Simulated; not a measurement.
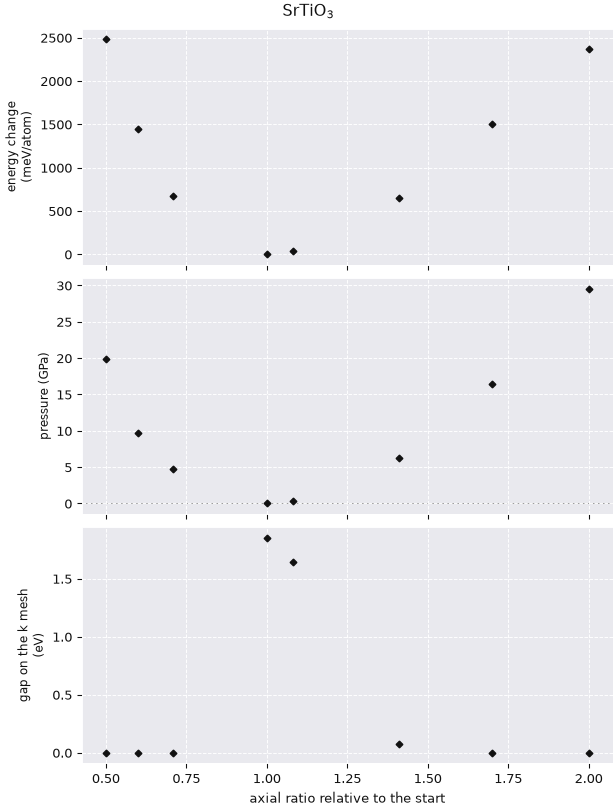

The picture above shows the energy change, pressure and gap on the k mesh against relative axial ratio for SrTiO₃, space group Pm-3m (No. 221).

The given structure:
```
CELL_PARAMETERS angstrom
3.89112 0.00000 0.00000
0.00000 3.89112 0.00000
0.00000 0.00000 3.89112
ATOMIC_POSITIONS crystal
Sr 0.00000 0.00000 0.00000
Ti 0.50000 0.50000 0.50000
O 0.00000 0.50000 0.50000
O 0.50000 0.00000 0.50000
O 0.50000 0.50000 0.00000
```

Calculation: deformation of a crystal at fixed volume, lengths along the axis scaled against those across it, fractional coordinates fixed, by plane-wave density functional theory with PAW datasets, free energies less that of the undisturbed cell, pressure positive in compression; scalar-relativistic. Level: PBEsol, no spin polarisation.

```
       setting                                             value
   wave cutoff                                            420 eV
        k mesh                                             8×8×8
   occupations                                          Gaussian
smearing width                                           0.05 eV
       k shift                            (0, 0, 0) (mesh steps)
         start                                           relaxed
          path                                          trigonal
axis direction  (0.5774, 0.5774, 0.5774) (Cartesian unit vector)
```

The points at relative axial ratio 0.85, 0.93 and 1.20 are left out of the plot. What values does the calculation give there?

| axial ratio relative to the start | energy change (meV/atom) | pressure (GPa) | gap on the k mesh (eV) |
| --- | --- | --- | --- |
| 0.85 | 151 | 1.2 | 1.033 |
| 0.93 | 30 | 0.2 | 1.553 |
| 1.20 | 183 | 1.6 | 1.119 |

Note: atoms far too close at some points of the scan; gap closes along the scan on a mesh chosen for the insulator; no spin polarisation, a magnetic state may lie lower.

Cost: 11 of the runs behind this (PBEsol single point; inputs of 5 atoms) took 4.2 to 6.4 s of wall time each (median 5.8 s), on one thread of Arm Neoverse V1. Launch command: `dft run input.yaml --threads 1 --pin off --max-ram 2560MiB --backend cpu --events-out ev --progress --plain --runs-dir out`. The hosts were shared, and the program was a development build.
